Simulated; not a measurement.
## Two runs on HfS₂

System: HfS₂ (P-3m1, 3 atoms in the cell).
Method of the first run: DFT, PBE, dispersion d3bj, plane waves, PAW, no spin polarisation.

The structure derives from a Materials Project entry. Text and figures count atoms from 1; the logs count them from 0 in places.

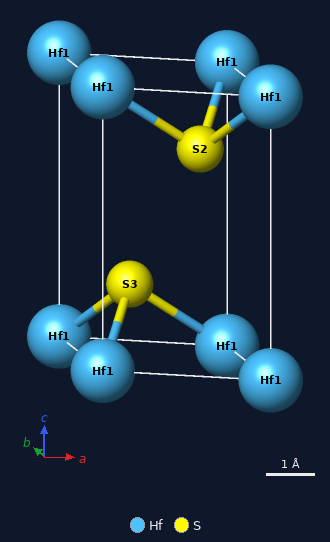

Figure 1. The structure (ball-and-stick view of the cell of the calculation, seen slightly off an axis; atoms are numbered from 1 in the order of the input). Near neighbours in the crystal (not all of them lie inside the picture): Hf has 6 S at 2.54 Å; S has 3 Hf at 2.54 Å.

## The input, the first run
```yaml
crystal:
  lattice:
    - [3.63966418, 0.0, 0.0]
    - [-1.81983209, 3.1520416411, 0.0]
    - [0.0, 0.0, 6.05556247]
  atoms:
    - { symbol: Hf, position: [0.0, 0.0, 0.0] }
    - { symbol: S, position: [0.6666666667, 0.3333333333, 0.76395205] }
    - { symbol: S, position: [0.3333333333, 0.6666666667, 0.23604795] }
basis:
  ecutwfc: 420
  xc_grid: 2
kpoints:
  mp_grid: { grid: [12, 12, 6] }
hamiltonian:
  xc: pbe
  dispersion: d3bj
scf:
  occupations: { method: gaussian, width: 0.05 }
output:
  forces: true
  eigenvalues: true
  stress: true
```

Launched with:
```bash
dft run input.yaml --threads 1 --pin off --max-ram 2560MiB --backend cpu --events-out ev --progress --plain --runs-dir out
```

Hardware: 1 thread of AMD EPYC (Zen 3), 32 GiB of memory available, shared host.

## Output, shortened to warnings, some set-up lines, iterations and results (the first run)
```
Basis set: ecut = 420 eV, 1317 PW (Γ), exchange–correlation on 50×50×90 points (8 copies of the dense FFT grid, shifted against one another)
Symmetry: 12 space group operations
k-points: 100 of 864
Initial density: superposition of atomic densities (neutral atoms: chi_scale 0, normalization atom), corrected by the library's trained network
[...]
SCF iter   1: F=—  HF=-17531.136049 eV  |F-HF|=—  |Δ(HF+E_count)|=         —  Δρ=1.38e-3  dr2=6.87e-4  ethr=1.77e-3  ⟨swp⟩=5.8  Hψ=9714  notcnv=0
SCF iter   2: F=—  HF=-17531.135483 eV  |F-HF|=—  |Δ(HF+E_count)|=   5.65e-4  Δρ=8.14e-4  dr2=2.60e-4  ethr=1.81e-6  ⟨swp⟩=2.8  Hψ=5054  notcnv=0
SCF iter   3: F=—  HF=-17531.135842 eV  |F-HF|=—  |Δ(HF+E_count)|=   3.58e-4  Δρ=1.55e-4  dr2=3.64e-5  ethr=6.83e-7  ⟨swp⟩=2.0  Hψ=3812  notcnv=0
SCF iter   4: F=—  HF=-17531.135792 eV  |F-HF|=—  |Δ(HF+E_count)|=   4.98e-5  Δρ=1.02e-4  dr2=1.87e-5  ethr=9.58e-8  ⟨swp⟩=2.0  Hψ=3634  notcnv=0
SCF iter   5: F=—  HF=-17531.135799 eV  |F-HF|=—  |Δ(HF+E_count)|=   7.61e-6  Δρ=9.15e-5  dr2=1.20e-5  ethr=4.93e-8  ⟨swp⟩=2.0  Hψ=3614  notcnv=0
SCF iter   6: F=—  HF=-17531.135799 eV  |F-HF|=—  |Δ(HF+E_count)|=   3.17e-7  Δρ=2.45e-5  dr2=7.41e-7  ethr=3.15e-8  ⟨swp⟩=3.0  Hψ=3785  notcnv=0
SCF iter   7: F=-17531.135800 eV  HF=-17531.135800 eV  |F-HF|=4.47e-9  |Δ(HF+E_count)|=   6.55e-7  Δρ=7.81e-6  dr2=9.00e-8  ethr=2.63e-10  ⟨swp⟩=3.0  Hψ=10421  notcnv=0
SCF 1 converged in 7 iterations: F = -17531.135800 eV  dr2 = 9.00e-8
SCF converged after 7 iterations
Free energy (F): -17531.135800 eV
Harris-Foulkes:  -17531.135800 eV  (|F-HF|=4.47e-9)
Internal energy: -17531.135800 eV  (E = F + TS)
E sigma→0 (E₀):  -17531.135800 eV
Fermi energy:    9.006973 eV
--- Per-component energies (eV) ---
  E_band       = -229.883776
  E_kinetic    = 634.539248
  E_local      = -8468.126726  (includes V_loc(G=0)·N_el)
  E_nonlocal   = -1186.847820
  E_hartree    = 3908.144637
  E_xc         = -494.157514
  E_vxc        = -440.854523  (∫ρ·V_xc dr)
  E_paw        = -8127.436040  (= ΣΔE_a)
  E_vpaw       = 1415.134648  (= ΣTr[D̂ρ^β])
  E_aug_tail   = 0.000002  (compensation charges beyond the density's cutoff)
  E_ewald      = -3796.304433
  E_disp       = -0.947153  (pairwise vdW)
  E_smearing   = -0.000000  (= −TS)
  E_closure    = 0.000000  (closes the sum)
  Σ components = -17531.135800   (vs F -17531.135800, Δ=0.00e0)
--- Forces (eV/Å), atoms counted from 1 ---
  atom   1  Hf     0.00000000     0.00000000     0.00000000
  atom   2  S      0.00000000     0.00000000    -0.23028178
  atom   3  S     -0.00000000    -0.00000000     0.23028178
  max |Σ_I F_I| component: 1.85e-17 eV/Å
--- Stress (GPa, compression-positive) ---
       -0.795766       0.000000       0.000000
        0.000000      -0.795766       0.000000
        0.000000       0.000000       0.028763
  P = ⅓ Tr σ = -0.5209 GPa (-5.209 kbar)
```

For the second run the input was changed thus:
```diff
-  xc_grid: 2
+  hubbard: { sites: [{ species: Hf, l: d, u_eff: 1.0 }], double_counting: fll }
```

How does the second run compare with the first run?

The total energies belong to different models, so their difference says nothing on which is more stable or more accurate. The gap on the mesh goes from 1.19 to 1.33 eV. The pressure goes from −0.52 to 0.40 GPa. The largest force goes from 0.230 to 0.290 eV/Å. The SCF takes 9 iterations against 7. On the same kind of shared host the second run took about 1.7 times as long. The two runs start from different initial densities, which also moves the count.

## Output, shortened to warnings, some set-up lines, iterations and results (the second run)
```
Basis set: ecut = 420 eV, 1317 PW (Γ), exchange–correlation on 50×50×90 points (8 copies of the dense FFT grid, shifted against one another)
Symmetry: 12 space group operations
k-points: 100 of 864
Initial density: superposition of atomic densities (chi_scale 0.1, normalization cell, long waves of neutral atoms under a Hubbard term (reshape's long-wave potential 0.09 eV rms, cloud 2.80 Å wide))
[...]
SCF iter   1: F=—  HF=-17531.328427 eV  |F-HF|=—  |Δ(HF+E_count)|=         —  Δρ=5.29e-2  dr2=5.37e0  ethr=3.10e-3  ⟨swp⟩=6.0  Hψ=9988  notcnv=0
SCF iter   2: F=—  HF=-17530.335125 eV  |F-HF|=—  |Δ(HF+E_count)|=   9.93e-1  Δρ=2.25e-2  dr2=5.75e-1  ethr=3.10e-3  ⟨swp⟩=4.0  Hψ=5634  notcnv=0
SCF iter   3: F=—  HF=-17530.212000 eV  |F-HF|=—  |Δ(HF+E_count)|=   1.23e-1  Δρ=1.03e-2  dr2=1.00e-1  ethr=1.51e-3  ⟨swp⟩=2.0  Hψ=4193  notcnv=0
SCF iter   4: F=—  HF=-17530.194496 eV  |F-HF|=—  |Δ(HF+E_count)|=   1.75e-2  Δρ=4.94e-3  dr2=1.65e-2  ethr=2.63e-4  ⟨swp⟩=2.2  Hψ=4624  notcnv=0
SCF iter   5: F=—  HF=-17530.195886 eV  |F-HF|=—  |Δ(HF+E_count)|=   1.39e-3  Δρ=1.59e-3  dr2=1.98e-3  ethr=4.35e-5  ⟨swp⟩=2.0  Hψ=3791  notcnv=0
SCF iter   6: F=—  HF=-17530.197501 eV  |F-HF|=—  |Δ(HF+E_count)|=   1.61e-3  Δρ=4.09e-4  dr2=1.60e-4  ethr=5.21e-6  ⟨swp⟩=2.6  Hψ=3819  notcnv=0
SCF iter   7: F=—  HF=-17530.197799 eV  |F-HF|=—  |Δ(HF+E_count)|=   2.98e-4  Δρ=1.04e-4  dr2=1.39e-5  ethr=4.22e-7  ⟨swp⟩=2.0  Hψ=4200  notcnv=0
SCF iter   8: F=—  HF=-17530.197829 eV  |F-HF|=—  |Δ(HF+E_count)|=   3.02e-5  Δρ=2.81e-5  dr2=6.09e-7  ethr=3.65e-8  ⟨swp⟩=2.0  Hψ=3804  notcnv=0
SCF iter   9: F=-17530.197831 eV  HF=-17530.197831 eV  |F-HF|=1.46e-7  |Δ(HF+E_count)|=   1.34e-6  Δρ=7.60e-6  dr2=5.36e-8  ethr=2.63e-10  ⟨swp⟩=7.1  Hψ=11849  notcnv=0
SCF 1 converged in 9 iterations: F = -17530.197831 eV  dr2 = 5.36e-8
SCF converged after 9 iterations
Free energy (F): -17530.197831 eV
Harris-Foulkes:  -17530.197831 eV  (|F-HF|=1.46e-7)
Internal energy: -17530.197831 eV  (E = F + TS)
E sigma→0 (E₀):  -17530.197831 eV
Fermi energy:    9.120243 eV
--- Per-component energies (eV) ---
  E_band       = -232.079708
  E_kinetic    = 634.620830
  E_local      = -8465.388769  (includes V_loc(G=0)·N_el)
  E_nonlocal   = -1186.755144
  E_hartree    = 3905.418568
  E_xc         = -494.313542
  E_vxc        = -441.027685  (∫ρ·V_xc dr)
  E_hubbard    = 0.928484  (on-site DFT+U / exact-exchange correction)
  E_vhub       = 0.553818  (the Hubbard potential's part of the band-sum identity)
  E_paw        = -8127.456674  (= ΣΔE_a)
  E_vpaw       = 1415.082373  (= ΣTr[D̂ρ^β])
  E_aug_tail   = 0.000002  (compensation charges beyond the density's cutoff)
  E_ewald      = -3796.304433
  E_disp       = -0.947153  (pairwise vdW)
  E_smearing   = -0.000000  (= −TS)
  E_closure    = -0.000000  (closes the sum)
  Σ components = -17530.197831   (vs F -17530.197831, Δ=0.00e0)
--- Forces (eV/Å), atoms counted from 1 ---
  atom   1  Hf    -0.00000000    -0.00000000     0.00000000
  atom   2  S     -0.00000000     0.00000000    -0.28984181
  atom   3  S     -0.00000000    -0.00000000     0.28984181
  max |Σ_I F_I| component: 5.55e-17 eV/Å
--- Stress (GPa, compression-positive) ---
        0.375505       0.000000       0.000000
        0.000000       0.375505       0.000000
        0.000000       0.000000       0.458936
  P = ⅓ Tr σ = 0.4033 GPa (4.033 kbar)
Occupation matrices written to [file]
```

## The two runs side by side

| quantity | the first run | the second run |
| --- | --- | --- |
| outcome | converged | converged |
| free energy per atom (eV) | −5843.7119 | −5843.3993 |
| gap on the mesh (eV) | 1.19 | 1.33 |
| pressure (GPa) | −0.52 | 0.40 |
| largest force (eV/Å) | 0.230 | 0.290 |
| SCF iterations | 7 | 9 |
| irreducible k-points | 100 | 100 |
| plane waves at Γ | 1317 | 1317 |
| wall time (shared host) | 6.5 s | 11 s |

For both runs: Spin–orbit coupling is left out, which matters for Hf.
